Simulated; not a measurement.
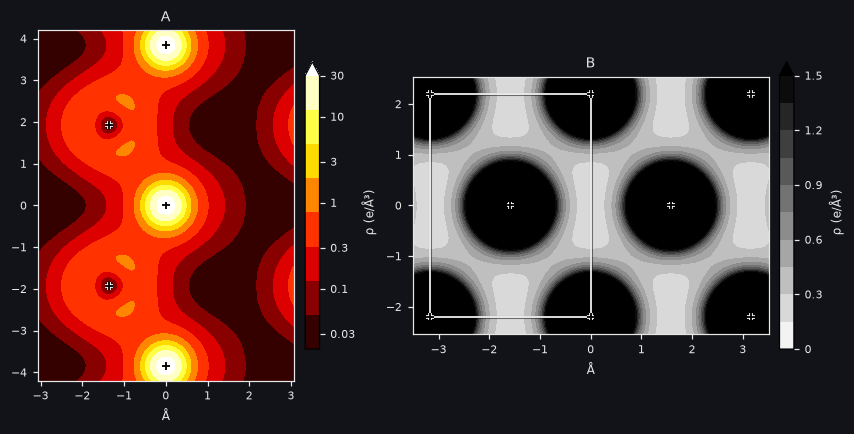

The valence pseudo-density of 2 systems, each on a plane through atoms (crosses mark nuclei in the plane).

The calculation used an electronic-structure code, DFT PBEsol, scalar-relativistic, plane waves, PAW.

System 1: Pt, the (101̄) plane of the conventional cell. Space group I4/mmm; a cell that goes back to a database of computed crystals (as listed there, or changed since), not necessarily the ambient phase.

```yaml
crystal:
  lattice:
    - [3.16370, 0.00000, 0.00000]
    - [0.00000, 3.16370, 0.00000]
    - [0.00000, 0.00000, 3.03715]
  atoms:
    - { symbol: Pt, position: [0.00000, 0.00000, 0.00000] }
    - { symbol: Pt, position: [0.50000, 0.50000, 0.50000] }
```

System 2: GaP, the (101) plane of the conventional cell. Space group F-43m.

Which map belongs to which system?

Answer. Panel A is system 2, GaP: the plane holds Ga and P. Ga–P (2.35 Å): ρ is about 0.55 e/Å³ halfway. Panel B is system 1, Pt: the plane holds Pt. Pt–Pt (2.70 Å): the density is about 0.42 e/Å³ at the midpoint.

Timing: of two timed runs behind this (PBEsol single point), the shorter took 2.6 s of wall time and the longer 30 s, on one thread of Arm Neoverse V1. The hosts were shared, so the times are rough. The program was a development build.
